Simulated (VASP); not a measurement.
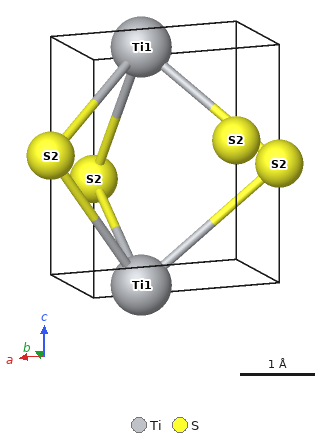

Fig. 1: The structure as given in the input (ball-and-stick view of the cell of the calculation, seen at an oblique angle; atoms are numbered from 1 in the order of the input). Near neighbours in the crystal (not all of them lie inside the picture): Ti has 6 S at 2.51 Å; S has 6 Ti at 2.51 Å.

**Run report: TiS, optical-spectrum calculation (part 1 of 3)**

System: TiS (P-6m2, 2 atoms in the cell).
Method: Kohn-Sham DFT of a periodic cell, PBE, DFT+U, VASP PAW PBE potentials, materialsproject, no spin polarisation (VASP 6.6.1).

The structure derives from a Materials Project entry. It belongs to a series of runs on one base structure; here: volume scaled by 1.04.

### OSZICAR
```
N       E                     dE             d eps       ncg     rms          rms(c)
DAV:   1     0.139044307119E+03    0.13904E+03   -0.53533E+03  4816   0.414E+02
DAV:   2    -0.553193311049E+01   -0.14458E+03   -0.13072E+03  4992   0.156E+02
DAV:   3    -0.144291424190E+02   -0.88972E+01   -0.86995E+01  5808   0.380E+01
DAV:   4    -0.144830266780E+02   -0.53884E-01   -0.53849E-01  5488   0.285E+00
DAV:   5    -0.144832177562E+02   -0.19108E-03   -0.19108E-03  5576   0.185E-01    0.149E+01
DAV:   6    -0.120538475057E+02    0.24294E+01   -0.49553E-01  5992   0.122E+01    0.517E+00
DAV:   7    -0.120232096790E+02    0.30638E-01   -0.44458E-02  5144   0.142E+00    0.322E+00
DAV:   8    -0.120189150709E+02    0.42946E-02   -0.13319E-02  5968   0.828E-01    0.885E-01
DAV:   9    -0.120166509888E+02    0.22641E-02   -0.13772E-03  5496   0.420E-01    0.311E-01
DAV:  10    -0.120174985929E+02   -0.84760E-03   -0.19666E-04  6376   0.124E-01    0.156E-01
DAV:  11    -0.120172229273E+02    0.27567E-03   -0.12556E-04  5576   0.157E-01    0.316E-02
DAV:  12    -0.120172287073E+02   -0.57799E-05   -0.15064E-05  5320   0.202E-02    0.146E-02
DAV:  13    -0.120172300742E+02   -0.13670E-05   -0.17323E-06  5768   0.571E-03    0.908E-03
DAV:  14    -0.120172303299E+02   -0.25566E-06   -0.86964E-08  5216   0.129E-03    0.144E-03
DAV:  15    -0.120172303424E+02   -0.12515E-07   -0.14477E-08  3312   0.124E-03
   1 F= -.12017230E+02 E0= -.12016601E+02  d E =-.125959E-02
 imaginary and real dielectric function
```

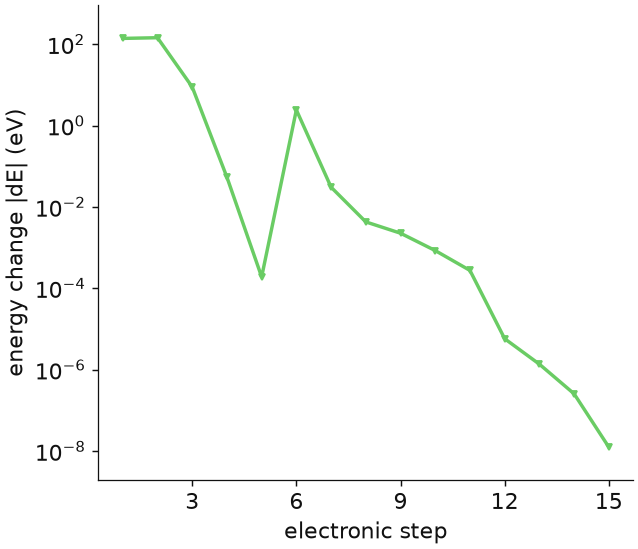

Fig. 2: Convergence of the self-consistent field: energy change |dE| against the electronic step. It takes 15 electronic steps. The density is held fixed in the first few steps, and dE rises again when its update begins.

### Parts of OUTCAR
```
SYSTEM = TiS
   PREC = Accurate
   ENCUT = 520
   EDIFF = 1E-7
   ISMEAR = 0
   LREAL = .FALSE.
   LASPH = .TRUE.
   NELM = 100
   ISIF = 2
   GGA = PE

 ion  position               nearest neighbor table
   1  0.667  0.333  0.000-   2 2.51   2 2.51   2 2.51   2 2.51   2 2.51   2 2.51
   2  0.000  0.000  0.500-   1 2.51   1 2.51   1 2.51   1 2.51   1 2.51   1 2.51

  LATTYP: Found a hexagonal cell.
 ALAT       =     3.3101648012
 C/A-ratio  =     0.9846629776

  Lattice vectors:

 A1 = (   3.3101648012,   0.0000000000,   0.0000000000)
 A2 = (  -1.6550824006,   2.8666868085,   0.0000000000)
 A3 = (   0.0000000000,   0.0000000000,   3.2593967294)

Analysis of symmetry for initial positions (statically):
=====================================================================
 Subroutine PRICEL returns:
 Original cell was already a primitive cell.

 Routine SETGRP: Setting up the symmetry group for a
 hexagonal supercell.

 Subroutine GETGRP returns: Found 12 space group operations
 (whereof 12 operations were pure point group operations)
 out of a pool of 24 trial point group operations.

The static configuration has the point symmetry D_3h.

Analysis of symmetry for dynamics (positions and initial velocities):
=====================================================================
 Subroutine PRICEL returns:
 Original cell was already a primitive cell.

 Routine SETGRP: Setting up the symmetry group for a
 hexagonal supercell.

 Subroutine GETGRP returns: Found 12 space group operations
 (whereof 12 operations were pure point group operations)
 out of a pool of 24 trial point group operations.

The dynamic configuration has the point symmetry D_3h.

 Subroutine INISYM returns: Found 12 space group operations
 (whereof 12 operations are pure point group operations),
 and found     1 'primitive' translations

----------------------------------------------------------------------------------------

                                     Primitive cell

  volume of cell :      30.9291

  direct lattice vectors                    reciprocal lattice vectors
     3.310164801  0.000000000  0.000000000     0.302099762  0.174417379  0.000000000
    -1.655082401  2.866686808  0.000000000     0.000000000  0.348834758  0.000000000
     0.000000000  0.000000000  3.259396729     0.000000000  0.000000000  0.306805241

  length of vectors
     3.310164801  3.310164801  3.259396729     0.348834758  0.348834758  0.306805241

  position of ions in fractional coordinates (direct lattice)
     0.666666667  0.333333333  0.000000000
     0.000000000  0.000000000  0.500000000

  ion indices of the primitive-cell ions
   primitive index   ion index
                 1           1
                 2           2

----------------------------------------------------------------------------------------

 KPOINTS: Automatic mesh

Automatic generation of k-mesh.
 Grid dimensions read from file:
 generate k-points for:    9    9    8

 Generating k-lattice:

  Cartesian coordinates                     Fractional coordinates (reciprocal lattice)
     0.033566640  0.019379709  0.000000000     0.111111111  0.000000000  0.000000000
     0.000000000  0.038759418  0.000000000     0.000000000  0.111111111  0.000000000
     0.000000000  0.000000000  0.038350655     0.000000000  0.000000000  0.125000000

  Length of vectors
     0.038759418  0.038759418  0.038350655

  Shift w.r.t. Gamma in fractional coordinates (k-lattice)
     0.000000000  0.000000000  0.000000000

 Subroutine IBZKPT returns following result:
 ===========================================

 Found     60 irreducible k-points:

 Following reciprocal coordinates:
            Coordinates               Weight
  0.000000  0.000000  0.000000      1.000000
  0.111111 -0.000000  0.000000      6.000000
  0.222222  0.000000  0.000000      6.000000
  0.333333  0.000000  0.000000      6.000000
  0.444444  0.000000  0.000000      6.000000
  0.111111  0.111111  0.000000      6.000000
  0.222222  0.111111  0.000000     12.000000
  0.333333  0.111111  0.000000     12.000000
  0.444444  0.111111  0.000000      6.000000
  0.222222  0.222222  0.000000      6.000000
  0.333333  0.222222  0.000000     12.000000
  0.333333  0.333333  0.000000      2.000000
  0.000000  0.000000  0.125000      2.000000
  0.111111 -0.000000  0.125000     12.000000
  0.222222  0.000000  0.125000     12.000000
  0.333333  0.000000  0.125000     12.000000
  0.444444  0.000000  0.125000     12.000000
  0.111111  0.111111  0.125000     12.000000
  0.222222  0.111111  0.125000     24.000000
  0.333333  0.111111  0.125000     24.000000
  0.444444  0.111111  0.125000     12.000000
  0.222222  0.222222  0.125000     12.000000
  0.333333  0.222222  0.125000     24.000000
  0.333333  0.333333  0.125000      4.000000
  0.000000  0.000000  0.250000      2.000000
  0.111111 -0.000000  0.250000     12.000000
  0.222222  0.000000  0.250000     12.000000
  0.333333  0.000000  0.250000     12.000000
  0.444444  0.000000  0.250000     12.000000
  0.111111  0.111111  0.250000     12.000000
  0.222222  0.111111  0.250000     24.000000
  0.333333  0.111111  0.250000     24.000000
  0.444444  0.111111  0.250000     12.000000
  0.222222  0.222222  0.250000     12.000000
  0.333333  0.222222  0.250000     24.000000
  0.333333  0.333333  0.250000      4.000000
  0.000000  0.000000  0.375000      2.000000
  0.111111 -0.000000  0.375000     12.000000
  0.222222  0.000000  0.375000     12.000000
  0.333333  0.000000  0.375000     12.000000
  0.444444  0.000000  0.375000     12.000000
  0.111111  0.111111  0.375000     12.000000
  0.222222  0.111111  0.375000     24.000000
  0.333333  0.111111  0.375000     24.000000
  0.444444  0.111111  0.375000     12.000000
  0.222222  0.222222  0.375000     12.000000
  0.333333  0.222222  0.375000     24.000000
  0.333333  0.333333  0.375000      4.000000
  0.000000  0.000000  0.500000      1.000000
  0.111111 -0.000000  0.500000      6.000000
 [... further k-points ...]
   k-points           NKPTS =     60   k-points in BZ     NKDIM =     60   number of bands    NBANDS=     40
   number of dos      NEDOS =   1000   number of ions     NIONS =      2
   total plane-waves  NPLWV =  18816
   dimension x,y,z NGX =    28 NGY =   28 NGZ =   24
   dimension x,y,z NGXF=    56 NGYF=   56 NGZF=   48
   ions per type =               1   1
   NGX,Y,Z   is equivalent  to a cutoff of  14.06, 14.06, 12.24 a.u.
   NGXF,Y,Z  is equivalent  to a cutoff of  28.12, 28.12, 24.48 a.u.
 SYSTEM =  TiS
   PREC   = accura    normal or accurate (medium, high low for compatibility)
   ISTART =      0    job   : 0-new  1-cont  2-samecut
   ICHARG =      2    charge: 1-file 2-atom 10-const
   ISPIN  =      1    spin polarized calculation?
   LNONCOLLINEAR =      F non collinear calculations
   LSORBIT =      F    spin-orbit coupling
   LASPH  =      T    aspherical Exc in radial PAW
   ENCUT  =  520.0 eV  38.22 Ry    6.18 a.u.   6.15  6.15  6.06*2*pi/ulx,y,z
   NELM   =    100;   NELMIN=  2; NELMDL= -5     # of ELM steps
   EDIFF  = 0.1E-06   stopping-criterion for ELM
   LREAL  =      F    real-space projection
   EDIFFG = 0.1E-05   stopping-criterion for IOM
   NSW    =      0    number of steps for IOM
   IBRION =     -1    ionic relax: 0-MD 1-quasi-New 2-CG
   NFREE  =      0    steps in history (QN), initial steepest desc. (CG)
   ISIF   =      2    stress and relaxation
   ISYM   =      2    0-nonsym 1-usesym 2-fastsym
   POTIM  = 0.5000    time-step for ionic-motion
   TEBEG  =    0.0;   TEEND  =   0.0 temperature during run
   PSTRESS=    0.0 pullay stress
   NELECT =      16.0000    total number of electrons
   NUPDOWN=      -1.0000    fix difference up-down
   EMIN   =  10.00;   EMAX   =-10.00  energy-range for DOS
   EFERMI =   0.00;   METHOD = LEGACY
   ISMEAR =     0;   SIGMA  =   0.10  broadening in eV -4-tet -1-fermi 0-gaus
   EFERMI_NEDOS =   21; number of points for ismear=-14 and -15
   IALGO  =     38    algorithm
   IMIX   =      4    mixing-type and parameters
     AMIX     =   0.40;   BMIX     =  1.00
     AMIX_MAG =   1.60;   BMIX_MAG =  1.00
  volume/ion in A,a.u.               =      15.46       104.36
  Fermi-wavevector in a.u.,A,eV,Ry     =   1.314193  2.483465 23.498664  1.727103
  Thomas-Fermi vector in A             =   2.444463
   LORBIT       =      0    0 simple, 1 ext, 2 COOP (PROOUT), +10 PAW based schemes
 LDA+U is selected, type is set to LDAUTYPE =  2
   angular momentum for each species LDAUL =     2   -1
   U (eV)           for each species LDAUU =   3.5  0.0
   J (eV)           for each species LDAUJ =   0.0  0.0
   GGA     = PE    functional components
   LHFCALC =     F    Hartree Fock is set to
   AEXX    =    0.0000 exact exchange contribution
   IVDW    =     0    specifies the selected vdW correction
   LEPSILON=     F    determine dielectric tensor
   LRPA    =     F    only Hartree local field effects (RPA)
 non-spin polarized calculation
 Gauss-broadening in eV      SIGMA  =   0.10
  energy-cutoff  :      520.00
  volume of cell :       30.93
 maximum number of plane-waves:       853
 NGX is ok and might be reduce to    28
   NGX = 13   NGY = 13   NGZ = 13

 number of electron      16.0000003 magnetization

 Free energy of the ion-electron system (eV)
  ---------------------------------------------------
  ext. energy  EPLUGINS =         0.00000000
  ---------------------------------------------------
  free energy    TOTEN  =       -14.48321776 eV

  energy without entropy =      -14.48247536  energy(sigma->0) =      -14.48284656

atom =   1  type =  1  l = 2

 onsite density matrix

spin component  1

  0.2234 -0.0000  0.0000 -0.0000  0.0000
 -0.0000  0.1486 -0.0000  0.0000 -0.0000
  0.0000 -0.0000  0.2536  0.0000 -0.0000
 -0.0000  0.0000  0.0000  0.1486 -0.0000
  0.0000 -0.0000 -0.0000 -0.0000  0.2234

spin component  2

  0.2234 -0.0000  0.0000 -0.0000  0.0000
 -0.0000  0.1486 -0.0000  0.0000 -0.0000
  0.0000 -0.0000  0.2536  0.0000 -0.0000
 -0.0000  0.0000  0.0000  0.1486 -0.0000
  0.0000 -0.0000 -0.0000 -0.0000  0.2234

 occupancies and eigenvectors

  o =  0.1486  v =  0.0000  1.0000  0.0000 -0.0000 -0.0000  0.0000  0.0000  0.0000  0.0000  0.0000      0.0000  0.0000  0.0000  0.0000  0.0000  0.0000  0.0000  0.0000  0.0000  0.0000
  o =  0.1486  v =  0.0000  0.0000  0.0000  0.0000  0.0000  0.0000  1.0000  0.0000 -0.0000 -0.0000      0.0000  0.0000  0.0000  0.0000  0.0000  0.0000  0.0000  0.0000  0.0000  0.0000
  o =  0.1486  v =  0.0000  0.0000  0.0000  1.0000  0.0000  0.0000  0.0000  0.0000  0.0000  0.0000      0.0000  0.0000  0.0000  0.0000  0.0000  0.0000  0.0000  0.0000  0.0000  0.0000
  o =  0.1486  v =  0.0000  0.0000  0.0000  0.0000  0.0000  0.0000  0.0000  0.0000  1.0000  0.0000      0.0000  0.0000  0.0000  0.0000  0.0000  0.0000  0.0000  0.0000  0.0000  0.0000
  o =  0.2234  v =  0.0000  0.0000  0.0000  0.0000  0.0000  0.0000  0.0000  0.0000 -0.0000  1.0000      0.0000  0.0000  0.0000  0.0000  0.0000  0.0000  0.0000  0.0000  0.0000  0.0000
  o =  0.2234  v =  0.0000  0.0000  0.0000 -0.0000  1.0000  0.0000  0.0000  0.0000  0.0000  0.0000      0.0000  0.0000  0.0000  0.0000  0.0000  0.0000  0.0000  0.0000  0.0000  0.0000
  o =  0.2234  v =  1.0000  0.0000  0.0000  0.0000  0.0000  0.0000  0.0000  0.0000  0.0000  0.0000      0.0000  0.0000  0.0000  0.0000  0.0000  0.0000  0.0000  0.0000  0.0000  0.0000
  o =  0.2234  v =  0.0000  0.0000  0.0000  0.0000  0.0000  1.0000  0.0000  0.0000  0.0000  0.0000      0.0000  0.0000  0.0000  0.0000  0.0000  0.0000  0.0000  0.0000  0.0000  0.0000
  o =  0.2536  v =  0.0000  0.0000  0.0000  0.0000  0.0000  0.0000  0.0000 -1.0000  0.0000  0.0000      0.0000  0.0000  0.0000  0.0000  0.0000  0.0000  0.0000  0.0000  0.0000  0.0000
  o =  0.2536  v =  0.0000  0.0000 -1.0000  0.0000  0.0000  0.0000  0.0000  0.0000  0.0000  0.0000      0.0000  0.0000  0.0000  0.0000  0.0000  0.0000  0.0000  0.0000  0.0000  0.0000

 eigenvalue-minimisations  :  3312
 total energy-change (2. order) :-0.1251487E-07  (-0.1447710E-08)
 number of electron      16.0000003 magnetization

 Free energy of the ion-electron system (eV)
  ---------------------------------------------------
  ext. energy  EPLUGINS =         0.00000000
  ---------------------------------------------------
  free energy    TOTEN  =       -12.01723034 eV

  energy without entropy =      -12.01597075  energy(sigma->0) =      -12.01660055

 E-fermi :   8.3972     XC(G=0): -11.4916     alpha+bet :-14.3059

 val. band max:        8.3913543028   @ k =   0.0000   0.0000   0.2500
 cond. band min:       8.4927080724   @ k =   0.1111  -0.0000   0.5000
 fundamental gap:      0.1013537696
 Fermi energy:         8.3972079914

 k-point     1 :       0.0000    0.0000    0.0000
  band No.  band energies     occupation
      1     -26.2971      2.00000
      2     -26.1312      2.00000
      3     -26.1312      2.00000
      4      -7.4340      2.00000
      5       5.1392      2.00000
      6       5.1392      2.00000
      7       5.3504      2.00000
      8       6.2323      2.00000
      9       9.8580      0.00000
     10       9.8580      0.00000
     11      10.7195      0.00000
     12      10.7195      0.00000
     13      11.5373      0.00000
     14      15.8052      0.00000
     15      16.4262      0.00000
     16      16.4262      0.00000
     17      22.0417      0.00000
     18      22.0417      0.00000
     19      23.3864      0.00000
     20      24.2986      0.00000

 k-point     2 :       0.1111   -0.0000    0.0000
  band No.  band energies     occupation
      1     -26.2944      2.00000
      2     -26.1506      2.00000
      3     -26.1355      2.00000
      4      -7.2813      2.00000
      5       4.4389      2.00000
      6       5.1458      2.00000
      7       5.2471      2.00000
      8       6.4361      2.00000
      9       9.8013      0.00000
     10      10.0740      0.00000
     11      10.3026      0.00000
     12      10.6038      0.00000
     13      12.2721      0.00000
     14      15.4815      0.00000
     15      16.8729      0.00000
     16      16.9760      0.00000
     17      20.7287      0.00000
     18      22.1859      0.00000
     19      24.1537      0.00000
     20      26.0207      0.00000

 k-point     3 :       0.2222    0.0000    0.0000
  band No.  band energies     occupation
      1     -26.2878      2.00000
      2     -26.1997      2.00000
      3     -26.1467      2.00000
      4      -6.8614      2.00000
      5       3.0797      2.00000
      6       5.0198      2.00000
      7       5.1507      2.00000
      8       6.7290      2.00000
      9       9.6624      0.00000
     10       9.7547      0.00000
     11      10.4207      0.00000
     12      10.5836      0.00000
     13      13.1401      0.00000
     14      15.7723      0.00000
     15      17.2400      0.00000
     16      18.4137      0.00000
     17      19.2232      0.00000
     18      22.5458      0.00000
     19      25.3167      0.00000
     20      26.6903      0.00000

 k-point     4 :       0.3333    0.0000    0.0000
  band No.  band energies     occupation
      1     -26.2803      2.00000
      2     -26.2548      2.00000
      3     -26.1593      2.00000
      4      -6.3037      2.00000
      5       1.7615      2.00000
      6       4.8048      2.00000
      7       5.1360      2.00000
      8       6.7578      2.00000
      9       9.5116      0.00000
     10       9.7860      0.00000
     11      10.3508      0.00000
     12      11.1041      0.00000
     13      13.1727      0.00000
     14      16.1221      0.00000
     15      18.0582      0.00000
     16      18.2822      0.00000
     17      20.3456      0.00000
     18      22.9463      0.00000
     19      24.4467      0.00000
     20      25.1670      0.00000

 k-point     5 :       0.4444    0.0000    0.0000
  band No.  band energies     occupation
      1     -26.2904      2.00000
      2     -26.2754      2.00000
      3     -26.1675      2.00000
      4      -5.8680      2.00000
      5       0.9209      2.00000
      6       4.6827      2.00000
      7       5.1154      2.00000
      8       6.5990      2.00000
      9       9.4169      0.00000
     10      10.2650      0.00000
     11      10.3671      0.00000
     12      11.4056      0.00000
     13      12.9505      0.00000
     14      15.7245      0.00000
     15      17.8972      0.00000
     16      19.0086      0.00000
     17      22.1166      0.00000
     18      23.2022      0.00000
     19      24.3302      0.00000
     20      25.2414      0.00000

 [... the levels of 34 k-points are left out ...]
```

Time and hardware: the VASP run behind this (2 atoms in its input) needed 59 s of wall time on one MPI rank of Intel Xeon Platinum 8559C (Emerald Rapids). The command was `mpirun -np 1 vasp_std > vasp.out`. The host was shared with other jobs.
